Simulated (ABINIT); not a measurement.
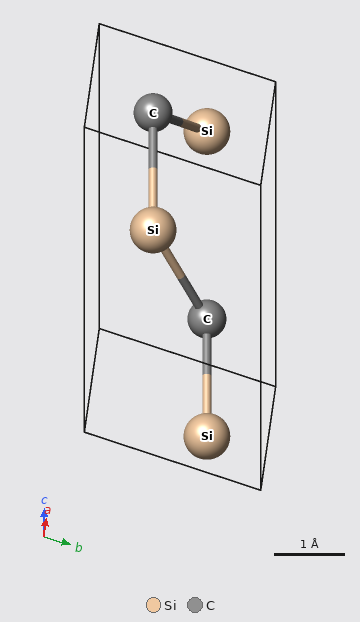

**Figure 1.** The starting structure (ball-and-stick view of the cell of the calculation, seen at an oblique angle). An atom can appear more than once, as a periodic image.

**Geometry relaxation, with input and output: SiC (part 1 of 4)**

System: SiC (P6₃mc, 4 atoms in the cell).
Method: Kohn-Sham DFT of a periodic cell, PW91, JTH PAW PBE v2.0, no spin polarisation (ABINIT 10.8.3).

The structure derives from an entry of the Crystallography Open Database.

### The program's output
```
.Version 10.8.3 of ABINIT
 Symmetries : space group P6_3 m c (#186); Bravais hP (primitive hexag.)
================================================================================
 Values of the parameters that define the memory need of the present run
     intxc =       0    ionmov =       2      iscf =      17    lmnmax =       8
     lnmax =       4     mgfft =      48  mpssoang =       2    mqgrid =    3112
     natom =       4  nloc_mem =       2    nspden =       1   nspinor =       1
    nsppol =       1      nsym =      12    n1xccc =       1    ntypat =       2
    occopt =       3   xclevel =       2
       mpw =        1870          nfft =       43200          nkpt =          42
 PAW method is used; the additional fine FFT grid is defined by:
   mgfftf=        64    nfftf =    102400
================================================================================
================================================================================

--------------------------------------------------------------------------------
------------- Echo of variables that govern the present computation ------------
--------------------------------------------------------------------------------
 -outvars: echo values of preprocessed input variables --------
            acell      5.8127975633E+00  5.8127975633E+00  9.5393374836E+00 Bohr
              amu      2.80855000E+01  1.20110000E+01
          chkprim           0
      chksymtnons           0
          dilatmx      1.08000000E+00
             ecut      2.30000000E+01 Hartree
           ecutsm      5.00000000E-01 Hartree
           ionmov           2
              ixc     -109134
         kptrlatt       10    0    0      0   10    0      0    0    5
          kptrlen      4.76966874E+01
            natom           4
            nband          12
            ngfft          30      30      48
          ngfftdg          40      40      64
             nkpt          42
            nstep         100
             nsym          12
            ntime          60
           ntypat           2
           occopt           3
          optcell           2
        pawecutdg      4.50000000E+01 Hartree
          pawovlp     -1.0000000000E+00
         pawxcdev           0
           prtden           0
        prtebands           0
           prteig           0
            prtwf           0
            rprim      1.0000000000E+00  0.0000000000E+00  0.0000000000E+00
                      -5.0000000000E-01  8.6602540380E-01  0.0000000000E+00
                       0.0000000000E+00  0.0000000000E+00  1.0000000000E+00
          spgroup         186
           tolsym      1.00000000E-06
           tolvrs      1.00000000E-09
           tsmear      1.83746611E-03 Hartree
            typat      1  1  2  2
           useylm           1
           xangst      1.5380000000E+00  8.8796471403E-01  2.5240000000E+00
                      -2.8748683756E-17  1.7759294281E+00  0.0000000000E+00
                       1.5380000000E+00  8.8796471403E-01  4.4674800000E+00
                      -2.8748683756E-17  1.7759294281E+00  1.9434800000E+00
            xcart      2.9063987816E+00  1.6780101190E+00  4.7696687418E+00
                      -5.4327138779E-17  3.3560202380E+00  0.0000000000E+00
                       2.9063987816E+00  1.6780101190E+00  8.4423136730E+00
                      -5.4327138779E-17  3.3560202380E+00  3.6726449312E+00
             xred      6.6666666667E-01  3.3333333333E-01  5.0000000000E-01
                       3.3333333333E-01  6.6666666667E-01  0.0000000000E+00
                       6.6666666667E-01  3.3333333333E-01  8.8500000000E-01
                       3.3333333333E-01  6.6666666667E-01  3.8500000000E-01
            znucl       14.00000    6.00000

================================================================================

 chkinp: Checking input parameters for consistency.

================================================================================
== DATASET  1 ==================================================================

--- !DatasetInfo
iteration_state: {dtset: 1, }
dimensions: {natom: 4, nkpt: 42, mband: 12, nsppol: 1, nspinor: 1, nspden: 1, mpw: 1870, }
cutoff_energies: {ecut:  23.0, pawecutdg:  45.0, }
electrons: {nelect:   1.60000000E+01, charge:   0.00000000E+00, occopt:   3.00000000E+00, tsmear:   1.83746611E-03, }
meta: {optdriver: 0, ionmov: 2, optcell: 2, iscf: 17, paral_kgb: 0, }
...

 Real(R)+Recip(G) space primitive vectors, cartesian coordinates (Bohr,Bohr^-1):
 R(1)=  5.8127976  0.0000000  0.0000000  G(1)=  0.1720342  0.0993240  0.0000000
 R(2)= -2.9063988  5.0340304  0.0000000  G(2)=  0.0000000  0.1986480  0.0000000
 R(3)=  0.0000000  0.0000000  9.5393375  G(3)=  0.0000000  0.0000000  0.1048291
 Unit cell volume ucvol=  2.7913818E+02 bohr^3
 Angles (23,13,12)=  9.00000000E+01  9.00000000E+01  1.20000000E+02 degrees

 Coarse grid specifications (used for wave-functions):

 getcut: wavevector=  0.0000  0.0000  0.0000  ngfft=  30  30  48
         ecut(hartree)=     26.827   => boxcut(ratio)=   2.15809

 Fine grid specifications (used for densities):

 getcut: wavevector=  0.0000  0.0000  0.0000  ngfft=  40  40  64
         ecut(hartree)=     52.488   => boxcut(ratio)=   2.05715

--- Pseudopotential description ------------------------------------------------
- pspini: atom type   1  psp file is ./Si.GGA_PBE-JTH.xml
 Pseudopotential format is: paw10
 basis_size (lnmax)=  4 (lmn_size=  8), orbitals=   0   0   1   1
 Spheres core radius: rc_sph= 1.90944987
 Shapefunction is BESSEL type: shapef(r,l)=aa(1,l)*jl(q(1,l)*r)+aa(2,l)*jl(q(2,l)*r)
 Radius for shape functions =  1.60149249
 Compensation charge density is not taken into account in XC energy/potential

- pspini: atom type   2  psp file is ./C.GGA_PBE-JTH.xml
 Pseudopotential format is: paw10
 basis_size (lnmax)=  4 (lmn_size=  8), orbitals=   0   0   1   1
 Spheres core radius: rc_sph= 1.50736703
 Shapefunction is SIN type: shapef(r)=[sin(pi*r/rshp)/(pi*r/rshp)]**2
 Radius for shape functions =  1.30052589
 Compensation charge density is not taken into account in XC energy/potential

   2.91409616E+02                                ecore*ucvol(ha*bohr**3)
--------------------------------------------------------------------------------

================================================================================

=== [ionmov= 2] Broyden-Fletcher-Goldfarb-Shanno method (forces)
================================================================================

--- Iteration: ( 1/60) Internal Cycle: (1/1)
--------------------------------------------------------------------------------

---SELF-CONSISTENT-FIELD CONVERGENCE--------------------------------------------

--- !BeginCycle
iteration_state: {dtset: 1, itime: 1, icycle: 1, }
solver: {iscf: 17, nstep: 100, nline: 4, wfoptalg: 10, }
tolerances: {tolvrs: 1.00E-09, }
...

     iter   Etot(hartree)      deltaE(h)  residm     nres2
 ETOT  1  -19.643971129206    -1.964E+01 7.001E-02 5.296E+01
 ETOT  2  -19.545070594431     9.890E-02 1.252E-02 5.392E+00
 ETOT  3  -19.539903025974     5.168E-03 6.564E-03 7.198E-01
 ETOT  4  -19.539863300199     3.973E-05 7.517E-04 6.051E-03
 ETOT  5  -19.539899073954    -3.577E-05 7.484E-04 1.364E-03
 ETOT  6  -19.539911755683    -1.268E-05 1.653E-04 5.326E-05
 ETOT  7  -19.539913421356    -1.666E-06 1.333E-04 3.991E-06
 ETOT  8  -19.539913756458    -3.351E-07 7.309E-05 1.367E-06
 ETOT  9  -19.539913859292    -1.028E-07 3.760E-05 4.536E-08
 ETOT 10  -19.539913889092    -2.980E-08 3.097E-05 4.163E-08
 ETOT 11  -19.539913897578    -8.486E-09 3.971E-05 1.877E-09
 ETOT 12  -19.539913900140    -2.562E-09 2.609E-05 2.926E-09
 ETOT 13  -19.539913900929    -7.886E-10 3.944E-05 6.544E-10

 At SCF step   13       nres2   =  6.54E-10 < tolvrs=  1.00E-09 =>converged.

 Cartesian components of stress tensor (hartree/bohr^3)
  sigma(1 1)= -1.54620739E-04  sigma(3 2)=  0.00000000E+00
  sigma(2 2)= -1.54620739E-04  sigma(3 1)=  0.00000000E+00
  sigma(3 3)= -3.84709606E-06  sigma(2 1)=  0.00000000E+00

--- !ResultsGS
iteration_state: {dtset: 1, itime: 1, icycle: 1, }
comment   : Summary of ground state results
lattice_vectors:
- [  5.8127976,   0.0000000,   0.0000000, ]
- [ -2.9063988,   5.0340304,   0.0000000, ]
- [  0.0000000,   0.0000000,   9.5393375, ]
lattice_lengths: [   5.81280,    5.81280,    9.53934, ]
lattice_angles: [ 90.000,  90.000, 120.000, ] # degrees, (23, 13, 12)
lattice_volume:   2.7913818E+02
convergence: {deltae: -7.886E-10, res2:  6.544E-10, residm:  3.944E-05, diffor: null, }
etotal    :  -1.95399139E+01
entropy   :   0.00000000E+00
fermie    :   3.39919001E-01
cartesian_stress_tensor: # hartree/bohr^3
- [ -1.54620739E-04,   0.00000000E+00,   0.00000000E+00, ]
- [  0.00000000E+00,  -1.54620739E-04,   0.00000000E+00, ]
- [  0.00000000E+00,   0.00000000E+00,  -3.84709606E-06, ]
pressure_GPa:   3.0705E+00
xred      :
- [  6.6667E-01,   3.3333E-01,   5.0000E-01, Si]
- [  3.3333E-01,   6.6667E-01,   0.0000E+00, Si]
- [  6.6667E-01,   3.3333E-01,   8.8500E-01,  C]
- [  3.3333E-01,   6.6667E-01,   3.8500E-01,  C]
cartesian_forces: # hartree/bohr
- [  4.63227077E-29,   1.33722139E-28,   1.44975526E-02, ]
- [ -1.38968123E-28,   2.67444277E-29,   1.44975526E-02, ]
- [  4.63227077E-29,  -8.02332832E-29,  -1.44975526E-02, ]
- [  4.63227077E-29,  -8.02332832E-29,  -1.44975526E-02, ]
force_length_stats: {min:   1.44975526E-02, max:   1.44975526E-02, mean:   1.44975526E-02, }
...

 Integrated electronic density in atomic spheres:
 ------------------------------------------------
 Atom  Sphere_radius  Integrated_density
    1        1.90945          1.67457264
    2        1.90945          1.67457264
    3        1.50737          2.59061858
    4        1.50737          2.59061858

---OUTPUT-----------------------------------------------------------------------

 Cartesian coordinates (xcart) [bohr]
  2.90639878164617E+00  1.67801011898597E+00  4.76966874179124E+00
 -5.43271387790702E-17  3.35602023797194E+00  0.00000000000000E+00
  2.90639878164617E+00  1.67801011898597E+00  8.44231367297050E+00
 -5.43271387790702E-17  3.35602023797194E+00  3.67264493117926E+00
 Reduced coordinates (xred)
  6.66666666666667E-01  3.33333333333333E-01  5.00000000000000E-01
  3.33333333333333E-01  6.66666666666667E-01  0.00000000000000E+00
  6.66666666666667E-01  3.33333333333333E-01  8.85000000000000E-01
  3.33333333333333E-01  6.66666666666667E-01  3.85000000000000E-01
 Cartesian forces (fcart) [Ha/bohr]; max,rms= 1.44976E-02 8.37017E-03 (free atoms)
  4.63227076779410E-29  1.33722138734855E-28  1.44975525648065E-02
 -1.38968123033823E-28  2.67444277469710E-29  1.44975525648065E-02
  4.63227076779410E-29 -8.02332832409130E-29 -1.44975525648065E-02
  4.63227076779410E-29 -8.02332832409130E-29 -1.44975525648065E-02
 Gradient of E wrt nuclear positions in reduced coordinates (gred)
 -2.69264522315439E-28 -5.38529044630877E-28 -1.38297046601666E-01
  8.07793566946316E-28 -5.38529044630877E-28 -1.38297046601666E-01
 -2.69264522315439E-28  5.38529044630877E-28  1.38297046601666E-01
 -2.69264522315439E-28  5.38529044630877E-28  1.38297046601666E-01
 Scale of Primitive Cell (acell) [bohr]
  5.81279756329234E+00  5.81279756329234E+00  9.53933748358248E+00
 Real space primitive translations (rprimd) [bohr]
  5.81279756329234E+00  0.00000000000000E+00  0.00000000000000E+00
 -2.90639878164617E+00  5.03403035695790E+00  0.00000000000000E+00
  0.00000000000000E+00  0.00000000000000E+00  9.53933748358248E+00
 Unitary Cell Volume (ucvol) [Bohr^3]=  2.79138179781608E+02
 Angles (23,13,12)= [degrees]
  9.00000000000000E+01  9.00000000000000E+01  1.19999999999554E+02
 Lengths [Bohr]
  5.81279756329234E+00  5.81279756337067E+00  9.53933748358248E+00
 Stress tensor in cartesian coordinates (strten) [Ha/bohr^3]
 -1.54620739118864E-04  0.00000000000000E+00  0.00000000000000E+00
  0.00000000000000E+00 -1.54620739247712E-04  0.00000000000000E+00
  0.00000000000000E+00  0.00000000000000E+00 -3.84709605758199E-06
 Total energy (etotal) [Ha]= -1.95399139009290E+01

--- Iteration: ( 2/60) Internal Cycle: (1/1)
--------------------------------------------------------------------------------

---SELF-CONSISTENT-FIELD CONVERGENCE--------------------------------------------

--- !BeginCycle
iteration_state: {dtset: 1, itime: 2, icycle: 1, }
solver: {iscf: 17, nstep: 100, nline: 4, wfoptalg: 10, }
tolerances: {tolvrs: 1.00E-09, }
...

     iter   Etot(hartree)      deltaE(h)  residm     nres2
 ETOT  1  -19.541427596264    -1.954E+01 4.592E-05 2.459E-01
 ETOT  2  -19.540871736321     5.559E-04 1.505E-05 2.070E-02
 ETOT  3  -19.540827110197     4.463E-05 3.130E-05 1.266E-03
 ETOT  4  -19.540825628245     1.482E-06 6.202E-06 1.141E-04
 ETOT  5  -19.540825899709    -2.715E-07 1.404E-05 2.540E-05
 ETOT  6  -19.540825940794    -4.108E-08 2.769E-06 1.484E-06
 ETOT  7  -19.540825941657    -8.636E-10 6.406E-06 8.933E-08
 ETOT  8  -19.540825942494    -8.362E-10 1.850E-06 1.852E-08
 ETOT  9  -19.540825942591    -9.708E-11 3.330E-06 1.251E-09
 ETOT 10  -19.540825942621    -3.076E-11 1.768E-06 5.720E-10

 At SCF step   10       nres2   =  5.72E-10 < tolvrs=  1.00E-09 =>converged.

 Cartesian components of stress tensor (hartree/bohr^3)
  sigma(1 1)= -3.21738600E-05  sigma(3 2)=  0.00000000E+00
  sigma(2 2)= -3.21738602E-05  sigma(3 1)=  0.00000000E+00
  sigma(3 3)= -1.73056775E-05  sigma(2 1)=  0.00000000E+00

--- !ResultsGS
iteration_state: {dtset: 1, itime: 2, icycle: 1, }
comment   : Summary of ground state results
lattice_vectors:
- [  5.8397609,   0.0000000,   0.0000000, ]
- [ -2.9198805,   5.0573813,   0.0000000, ]
- [  0.0000000,   0.0000000,   9.5404384, ]
lattice_lengths: [   5.83976,    5.83976,    9.54044, ]
lattice_angles: [ 90.000,  90.000, 120.000, ] # degrees, (23, 13, 12)
lattice_volume:   2.8176633E+02
convergence: {deltae: -3.076E-11, res2:  5.720E-10, residm:  1.768E-06, diffor: null, }
etotal    :  -1.95408259E+01
entropy   :   0.00000000E+00
fermie    :   3.33930831E-01
cartesian_stress_tensor: # hartree/bohr^3
- [ -3.21738600E-05,   0.00000000E+00,   0.00000000E+00, ]
- [  0.00000000E+00,  -3.21738602E-05,   0.00000000E+00, ]
- [  0.00000000E+00,   0.00000000E+00,  -1.73056775E-05, ]
pressure_GPa:   8.0078E-01
xred      :
- [  6.6667E-01,   3.3333E-01,   5.0152E-01, Si]
- [  3.3333E-01,   6.6667E-01,   1.5198E-03, Si]
- [  6.6667E-01,   3.3333E-01,   8.8348E-01,  C]
- [  3.3333E-01,   6.6667E-01,   3.8348E-01,  C]
cartesian_forces: # hartree/bohr
- [ -3.68870610E-28,  -3.19451319E-28,   9.19517873E-03, ]
- [  3.68870610E-28,  -1.06483773E-28,   9.19517873E-03, ]
- [ -0.00000000E+00,   1.06483773E-28,  -9.19517873E-03, ]
- [ -0.00000000E+00,   3.19451319E-28,  -9.19517873E-03, ]
force_length_stats: {min:   9.19517873E-03, max:   9.19517873E-03, mean:   9.19517873E-03, }
...

 Integrated electronic density in atomic spheres:
 ------------------------------------------------
 Atom  Sphere_radius  Integrated_density
    1        1.90945          1.65948977
    2        1.90945          1.65948977
    3        1.50737          2.57636306
    4        1.50737          2.57636306

---OUTPUT-----------------------------------------------------------------------

 Cartesian coordinates (xcart) [bohr]
  2.91988046748556E+00  1.68579377393461E+00  4.78471844877475E+00
 -5.18325257741287E-17  3.37158754786922E+00  1.44992257691260E-02
  2.91988046748556E+00  1.68579377393461E+00  8.42878879895082E+00
 -5.18325257741287E-17  3.37158754786922E+00  3.65856957594520E+00
 Reduced coordinates (xred)
  6.66666666666667E-01  3.33333333333333E-01  5.01519765139849E-01
  3.33333333333333E-01  6.66666666666667E-01  1.51976513984931E-03
  6.66666666666667E-01  3.33333333333333E-01  8.83480234860151E-01
  3.33333333333333E-01  6.66666666666667E-01  3.83480234860151E-01
 Cartesian forces (fcart) [Ha/bohr]; max,rms= 9.19518E-03 5.30884E-03 (free atoms)
 -3.68870610031944E-28 -3.19451318991386E-28  9.19517872968995E-03
  3.68870610031944E-28 -1.06483772997129E-28  9.19517872968995E-03
 -0.00000000000000E+00  1.06483772997129E-28 -9.19517872968995E-03
 -0.00000000000000E+00  3.19451318991386E-28 -9.19517872968995E-03
 Gradient of E wrt nuclear positions in reduced coordinates (gred)
  2.15411617852351E-27  5.38529044630877E-28 -8.77260366706788E-02
 -2.15411617852351E-27  1.61558713389263E-27 -8.77260366706788E-02
 -0.00000000000000E+00 -5.38529044630877E-28  8.77260366706788E-02
 -0.00000000000000E+00 -1.61558713389263E-27  8.77260366706788E-02
 Scale of Primitive Cell (acell) [bohr]
  5.83976093497111E+00  5.83976093504981E+00  9.54043844601124E+00
 Real space primitive translations (rprimd) [bohr]
  5.83976093497111E+00  0.00000000000000E+00  0.00000000000000E+00
 -2.91988046748555E+00  5.05738132180382E+00  0.00000000000000E+00
  0.00000000000000E+00  0.00000000000000E+00  9.54043844601124E+00
 Unitary Cell Volume (ucvol) [Bohr^3]=  2.81766334759837E+02
 Angles (23,13,12)= [degrees]
  9.00000000000000E+01  9.00000000000000E+01  1.19999999999554E+02
 Lengths [Bohr]
  5.83976093497111E+00  5.83976093504981E+00  9.54043844601124E+00
 Stress tensor in cartesian coordinates (strten) [Ha/bohr^3]
 -3.21738600411112E-05  0.00000000000000E+00  0.00000000000000E+00
  0.00000000000000E+00 -3.21738601718642E-05  0.00000000000000E+00
  0.00000000000000E+00  0.00000000000000E+00 -1.73056774718816E-05
 Total energy (etotal) [Ha]= -1.95408259426214E+01
```

Launch command: `abinit run.abi > log 2>&1`.
